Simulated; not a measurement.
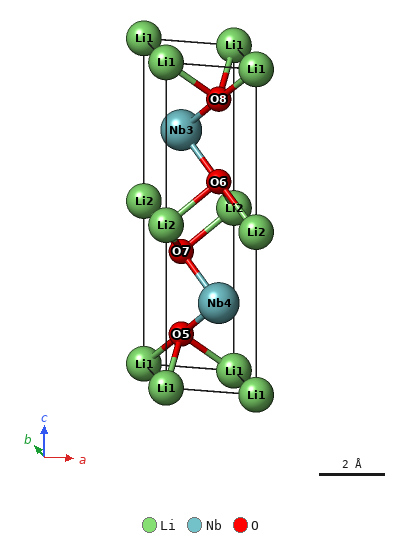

Figure 1. The structure as given in the input (ball-and-stick view of the cell of the calculation, seen slightly off an axis; atoms are numbered from 1 in the order of the input).

## What a change does: single-point calculation on LiNbO2

System: LiNbO2 (8 atoms in the cell).
Method of run A: DFT, r2SCAN, plane waves, PAW, Ueff = 1 eV on Nb d, no spin polarisation.

The structure derives from an entry of the Crystallography Open Database. Text and figures count atoms from 1; the logs count them from 0 in places.

Input, run A:
```yaml
crystal:
  lattice:
    - [2.903350648, 0.0, 0.0]
    - [-1.451675324, 2.5143754173, 0.0]
    - [0.0, 0.0, 10.4353057104]
  atoms:
    - { symbol: Li, position: [0.0, 0.0, 0.0] }
    - { symbol: Li, position: [0.0, 0.0, 0.5] }
    - { symbol: Nb, position: [0.3333333333, 0.6666666667, 0.75] }
    - { symbol: Nb, position: [0.6666666667, 0.3333333333, 0.25] }
    - { symbol: O, position: [0.3333333333, 0.6666666667, 0.1231766285] }
    - { symbol: O, position: [0.6666666667, 0.3333333333, 0.6231766285] }
    - { symbol: O, position: [0.3333333333, 0.6666666667, 0.3768233715] }
    - { symbol: O, position: [0.6666666667, 0.3333333333, 0.8768233715] }
kpoints:
  mp_grid: { grid: [12, 12, 4] }
hamiltonian:
  xc: r2scan
  hubbard: { sites: [{ species: Nb, l: d, u_eff: 1.0 }], double_counting: amf }
scf:
  occupations: { method: gaussian, width: 0.02 }
output:
  forces: true
  eigenvalues: true
  stress: true
```

Command:
```bash
dft run input.yaml --threads 2 --pin off --max-ram 5120MiB --backend cpu --events-out ev --progress --plain --runs-dir out
```

Hardware: 2 threads of Intel Xeon @ 2.50GHz (Skylake/Cascade Lake), 189 GiB of memory available, shared host.

Output, shortened to warnings, some set-up lines, iterations and results (run A):
```
Basis set: ecut = 500 eV, 1911 PW (Γ), exchange–correlation on 96×96×320 points (64 copies of the dense FFT grid, shifted against one another)
Symmetry: 24 space group operations
k-points: 57 of 576
Initial density: superposition of atomic densities (chi_scale 0.1, normalization cell, long waves of neutral atoms under a Hubbard term (reshape's long-wave potential 0.14 eV rms, cloud 2.30 Å wide))
[...]
SCF iter   1: F=—  HF=-11821.236222 eV  |F-HF|=—  |Δ(HF+E_count)|=         —  Δρ=5.23e-2  dr2=1.25e0  dr2_τ=3.50e-1  ethr=2.22e-3  ⟨swp⟩=1.0  Hψ=10952  notcnv=0
SCF iter   2: F=—  HF=-11822.175690 eV  |F-HF|=—  |Δ(HF+E_count)|=   9.39e-1  Δρ=3.28e-2  dr2=4.88e-1  dr2_τ=3.88e-2  ethr=2.22e-3  ⟨swp⟩=2.9  Hψ=3488  notcnv=0
SCF iter   3: F=—  HF=-11822.424056 eV  |F-HF|=—  |Δ(HF+E_count)|=   2.48e-1  Δρ=3.57e-3  dr2=8.77e-3  dr2_τ=8.35e-4  ethr=8.71e-4  ⟨swp⟩=2.2  Hψ=3889  notcnv=0  defer=76
SCF iter   4: F=—  HF=-11822.427761 eV  |F-HF|=—  |Δ(HF+E_count)|=   3.71e-3  Δρ=3.13e-3  dr2=6.87e-3  dr2_τ=1.13e-3  ethr=1.57e-5  ⟨swp⟩=2.0  Hψ=3544  notcnv=0  defer=126
SCF iter   5: F=—  HF=-11822.426361 eV  |F-HF|=—  |Δ(HF+E_count)|=   1.40e-3  Δρ=5.67e-4  dr2=1.98e-4  dr2_τ=2.18e-5  ethr=1.23e-5  ⟨swp⟩=2.0  Hψ=3232  notcnv=0  defer=156
SCF iter   6: F=—  HF=-11822.426464 eV  |F-HF|=—  |Δ(HF+E_count)|=   1.04e-4  Δρ=1.21e-4  dr2=8.68e-6  dr2_τ=1.49e-6  ethr=3.53e-7  ⟨swp⟩=2.1  Hψ=2752  notcnv=0  defer=156
SCF iter   7: F=—  HF=-11822.426468 eV  |F-HF|=—  |Δ(HF+E_count)|=   3.98e-6  Δρ=3.75e-5  dr2=1.00e-6  dr2_τ=7.34e-8  ethr=1.55e-8  ⟨swp⟩=2.0  Hψ=2924  notcnv=0  defer=156
SCF iter   8: F=-11822.426468 eV  HF=-11822.426468 eV  |F-HF|=3.65e-9  |Δ(HF+E_count)|=   4.65e-8  Δρ=4.14e-6  dr2=1.29e-8  dr2_τ=7.06e-10  ethr=1.79e-10  ⟨swp⟩=7.1  Hψ=8778  …
SCF 1 converged in 8 iterations: F = -11822.426468 eV  dr2 = 1.29e-8
SCF converged after 8 iterations
Free energy (F): -11822.426468 eV
Harris-Foulkes:  -11822.426468 eV  (|F-HF|=3.65e-9)
Internal energy: -11822.426468 eV  (E = F + TS)
E sigma→0 (E₀):  -11822.426468 eV
Fermi energy:    14.225905 eV
--- Per-component energies (eV) ---
  E_band       = -376.015036
  E_kinetic    = 1546.737102
  E_local      = -3235.226123  (includes V_loc(G=0)·N_el)
  E_nonlocal   = 357.799376
  E_hartree    = 1111.852049
  E_xc         = -659.729379
  E_vxc        = -933.125032  (∫ρ·V_xc dr)
  E_hubbard    = -0.110597  (on-site DFT+U / exact-exchange correction)
  E_vhub       = -0.221194  (the Hubbard potential's part of the band-sum identity)
  E_paw        = -6862.796504  (= ΣΔE_a)
  E_vpaw       = -394.020490  (= ΣTr[D̂ρ^β])
  E_aug_tail   = 0.003814  (compensation charges beyond the density's cutoff)
  E_vtau       = 58.334053  (kinetic-family band-sum trace: ∫τ·v_τ [+ j·A + Jᵃ·Aᵃ] dr)
  E_ewald      = -4080.443581
  E_core_change = -0.512625  (= ΣΔE_core)
  E_smearing   = -0.000000  (= −TS)
  E_closure    = -0.000000  (closes the sum)
  Σ components = -11822.426468   (vs F -11822.426468, Δ=0.00e0)
DFT+U double counting: amf (around mean field; hamiltonian.hubbard.double_counting)
--- Forces (eV/Å), atoms counted from 1 ---
  atom   1  Li    -0.00000000    -0.00000000     0.00000000
  atom   2  Li    -0.00000000     0.00000000     0.00000000
  atom   3  Nb     0.00000000     0.00000000     0.00000000
  atom   4  Nb     0.00000000    -0.00000000     0.00000000
  atom   5  O      0.00000000    -0.00000000     0.02164344
  atom   6  O      0.00000000     0.00000000     0.02164344
  atom   7  O     -0.00000000    -0.00000000    -0.02164344
  atom   8  O     -0.00000000     0.00000000    -0.02164344
  max |Σ_I F_I| component: 5.55e-17 eV/Å
--- Stress (GPa, compression-positive) ---
        0.173320       0.000000      -0.000000
        0.000000       0.173320       0.000000
        0.000000       0.000000      -0.194113
  P = ⅓ Tr σ = 0.0508 GPa (0.508 kbar)
Occupation matrices written to [file]
```

The input of run B differs as follows (lines with − go, lines with + come):
```diff
+basis:
+  ecutwfc: 500
+  band_path: { path: [VBM, CBM], npoints: 2 }
-  hubbard: { sites: [{ species: Nb, l: d, u_eff: 1.0 }], double_counting: amf }
+checkpoint:
+  read: start.run
+  write: ck
+  compress: false
+  write_wavefunctions: false
+  write_every: 100000
```

Predict how the results change.

The total energies belong to different models, so their difference says nothing on which is more stable or more accurate. The gap on the mesh goes from 1.89 to 1.84 eV. The largest force goes from 0.022 to 0.001 eV/Å.

Output, shortened to warnings, some set-up lines, iterations and results (run B):
```
Basis set: ecut = 500 eV, 1911 PW (Γ), exchange–correlation on 96×96×320 points (64 copies of the dense FFT grid, shifted against one another)
Symmetry: 24 space group operations
k-points: 57 of 576
Initial density: read from a saved state, or passed on in memory by an earlier SCF of this step, an earlier step, the calling program or the single point that the run made first
[...]
SCF iter   1: F=—  HF=-11822.319923 eV  |F-HF|=—  |Δ(HF+E_count)|=         —  Δρ=3.26e-7  dr2=8.35e-11  dr2_τ=7.10e-12  ethr=3.37e-8  ⟨swp⟩=3.9  Hψ=14595  notcnv=0
SCF iter   2: F=-11822.319923 eV  HF=-11822.319923 eV  |F-HF|=6.55e-11  |Δ(HF+E_count)|=   2.74e-8  Δρ=4.10e-7  dr2=9.08e-11  dr2_τ=3.25e-11  ethr=1.00e-12  ⟨swp⟩=5.8  …
SCF 1 converged in 2 iterations: F = -11822.319923 eV  dr2 = 9.08e-11
NSCF: frozen V_eff on 28 k-points
NSCF: frozen V_eff on 28 k-points
NSCF: frozen V_eff on 28 k-points
NSCF: frozen V_eff on 5 k-points
NSCF: frozen V_eff on 3 k-points
NSCF: frozen V_eff on 10 k-points
NSCF: frozen V_eff on 8 k-points
NSCF: frozen V_eff on 3 k-points
NSCF: frozen V_eff on 3 k-points
NSCF: frozen V_eff on 3 k-points
SCF converged after 2 iterations
Free energy (F): -11822.319923 eV
Harris-Foulkes:  -11822.319923 eV  (|F-HF|=6.55e-11)
Internal energy: -11822.319923 eV  (E = F + TS)
E sigma→0 (E₀):  -11822.319923 eV
Fermi energy:    14.293268 eV
--- Per-component energies (eV) ---
  E_band       = -375.773254
  E_kinetic    = 1546.681740
  E_local      = -3235.202670  (includes V_loc(G=0)·N_el)
  E_nonlocal   = 357.776863
  E_hartree    = 1111.873949
  E_xc         = -659.710625
  E_vxc        = -933.108417  (∫ρ·V_xc dr)
  E_paw        = -6862.786788  (= ΣΔE_a)
  E_vpaw       = -394.010159  (= ΣTr[D̂ρ^β])
  E_aug_tail   = 0.003815  (compensation charges beyond the density's cutoff)
  E_vtau       = 58.338164  (kinetic-family band-sum trace: ∫τ·v_τ [+ j·A + Jᵃ·Aᵃ] dr)
  E_ewald      = -4080.443581
  E_core_change = -0.512625  (= ΣΔE_core)
  E_smearing   = -0.000000  (= −TS)
  E_closure    = 0.000000  (closes the sum)
  Σ components = -11822.319923   (vs F -11822.319923, Δ=0.00e0)
--- Forces (eV/Å), atoms counted from 1 ---
  atom   1  Li    -0.00000000    -0.00000000     0.00000000
  atom   2  Li    -0.00000000     0.00000000     0.00000000
  atom   3  Nb     0.00000000     0.00000000     0.00000000
  atom   4  Nb     0.00000000    -0.00000000     0.00000000
  atom   5  O      0.00000000    -0.00000000     0.00134416
  atom   6  O      0.00000000     0.00000000     0.00134416
  atom   7  O      0.00000000    -0.00000000    -0.00134416
  atom   8  O     -0.00000000     0.00000000    -0.00134416
  max |Σ_I F_I| component: 1.02e-16 eV/Å
--- Stress (GPa, compression-positive) ---
       -0.021598       0.000000      -0.000000
        0.000000      -0.021598       0.000000
       -0.000000       0.000000      -0.006962
  P = ⅓ Tr σ = -0.0167 GPa (-0.167 kbar)
```

The two runs side by side:

| quantity | run A | run B |
| --- | --- | --- |
| outcome | converged | converged |
| free energy per atom (eV) | −1477.8033 | −1477.7900 |
| gap on the mesh (eV) | 1.89 | 1.84 |
| pressure (GPa) | 0.05 | −0.02 |
| largest force (eV/Å) | 0.022 | 0.001 |
| irreducible k-points | 57 | 57 |
| plane waves at Γ | 1911 | 1911 |
| wall time (shared host) | 32 s | 32 s |
